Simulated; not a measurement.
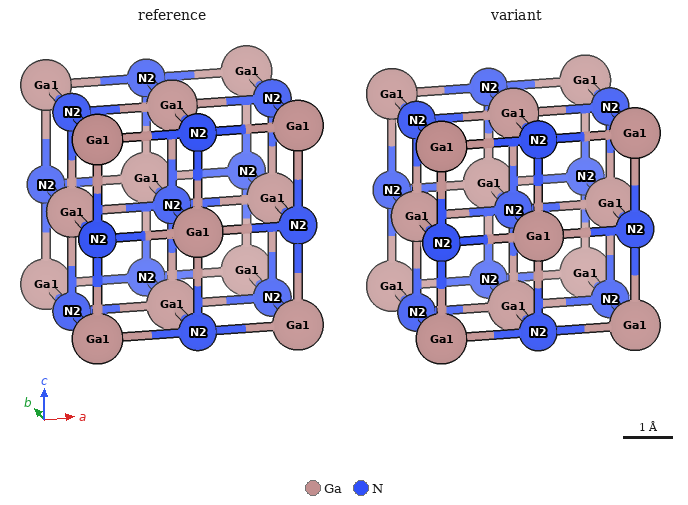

Left: a symmetric starting cell of GaN. Right: the same structure after one change, at the same scale. The picture is a ball-and-stick view of the conventional cell (4 times the calculation's cell), seen slightly off an axis. Lengths and directions refer to the drawn axes.

The calculation used DFT PBE, scalar-relativistic, plane waves, PAW. Settings: plane-wave cutoff 420 eV; k-point mesh 14 × 14 × 14; occupations gaussian; smearing width 0.05 eV; no spin polarisation.

Question: What was changed?

Answer: All lengths are scaled by −3.5 % (volume −10.1 %), the atoms keeping their fractional coordinates. No relaxation follows. The starting cell wasn't computed here and needn't be at equilibrium, so pressure and forces aren't due to the change alone.

Question: What does the change do?

Answer: Among the bonded contacts that change: Ga–N 2.135 → 2.061 Å. The space group stays Fm-3m (No. 225). The pressure is 28.0 GPa (not all of it need come from the change, since the unchanged cell can be under pressure at this level too). All forces vanish by symmetry.

The PBE single point behind this (2 atoms in its input) needed 4.2 s on one thread (processor not recorded). Launch command: `dft run input.yaml --threads 1 --pin off --max-ram 1331MiB --backend cpu --events-out ev --progress --plain --runs-dir out`. The program was a development build.
